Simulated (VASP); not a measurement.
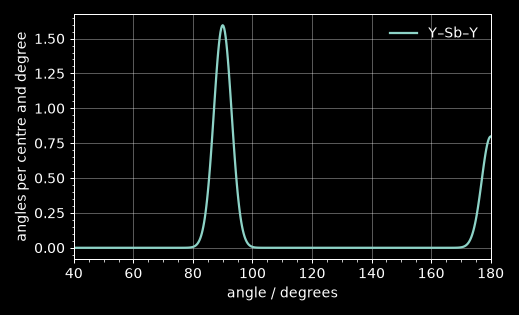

Bond-angle distributions computed from the structure of YSb; each angle is a Gaussian of σ = 3.0°. Bonds counted: Sb–Y up to 3.92 Å. Structure used: the end point of a relaxation with VASP Kohn-Sham DFT of a periodic cell, PBEsol, VASP PAW PBE potentials, recommended in VASP 6.6.1.

Where do the angles cluster?

Answer. Y–Sb–Y: 90° (12 per centre); 180° (3 per centre)

What coordination geometry do the angles point to, counting the bonds named above alone?

Answer. Sb has 6 Y neighbours in an octahedral arrangement.

The structure has space group Fm-3m (No. 225); other forms of this composition would give other results.

The PBEsol cell relaxation behind this (2 atoms in its input) needed 83 s of wall time on one MPI rank of Intel Xeon Platinum 8259CL (Skylake/Cascade Lake). Command: `mpirun -np 1 vasp_std > vasp.out`. The host was shared with other jobs.
